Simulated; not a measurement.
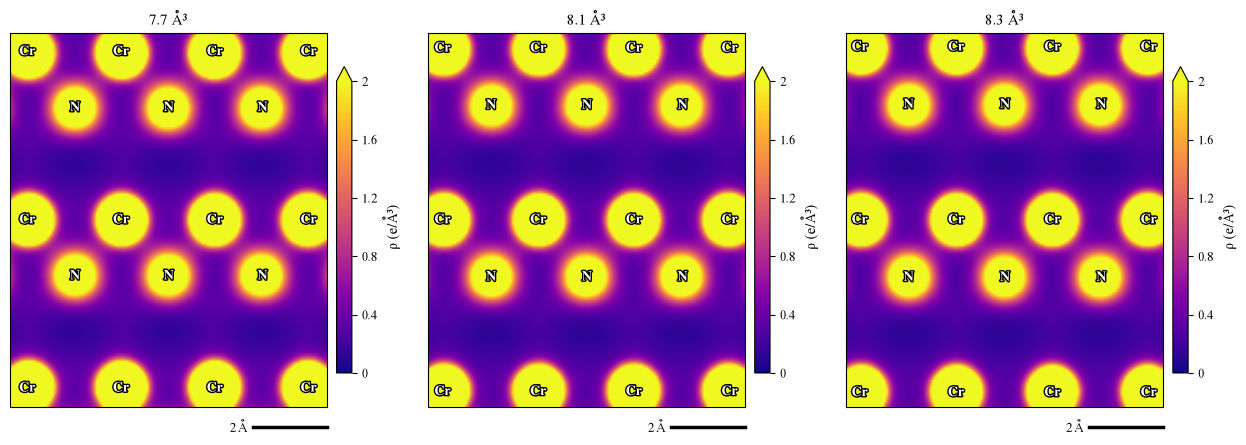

CrN. The valence charge density (pseudo) of cells scaled evenly to different volumes (given per atom above each panel), on the (110) plane of each (indices in the axes of the cell below), at one length scale and on one colour scale.

A structure from a database of computed crystals, not necessarily the ambient phase; the program warned that a starting moment wasn't kept; spin-polarised, but the moments vanished.

Level of theory: Kohn-Sham DFT of a periodic cell, LDA, built-in PAW.

In a PAW calculation such maps are meaningful between the atoms, not at the nuclei.

The largest cell:

```
CELL_PARAMETERS angstrom
2.72419 0.00000 0.00000
-1.36209 2.35922 0.00000
0.00000 0.00000 2.62952
ATOMIC_POSITIONS crystal
Cr 0.66667 0.33333 0.50000
N 0.33333 0.66667 0.00000
```

| volume (Å³/atom) | Cr–N contact in the plane (Å) | ρ at its midpoint (e/Å³) | pressure (GPa) | 
| --- | --- | --- | --- |
| 7.65 | 1.983 | 0.725 | −1.3 | 
| 7.97 | 2.011 | ? | ? | 
| 8.13 | 2.024 | 0.664 | −23.1 | 
| 8.29 | 2.037 | 0.645 | −28.9 | 
| 8.45 | 2.050 | 0.627 | −34.1 | 

What values belong in the row with question marks?

Answer. Over the known rows ln ρ falls by 2.17 per Å of Cr–N distance (a least-squares line), which gives 0.682 e/Å³ at 2.011 Å; the calculation gives 0.683 e/Å³. For the pressure, a straight line in volume between the neighbouring rows gives −15.8 GPa; the calculation gives −16.6, lower because pressure rises ever faster on compression.

Time and hardware: 5 timed runs behind this (LDA single point; inputs of 2 atoms) needed 5 to 5.4 s of wall time each (median 5.2 s), on 2 threads of Arm Neoverse V1. Launch command: `dft run input.yaml --threads 2 --pin off --max-ram 5632MiB --backend cpu --events-out ev --progress --plain --runs-dir out`. The hosts were shared with other jobs. The program was a development build.
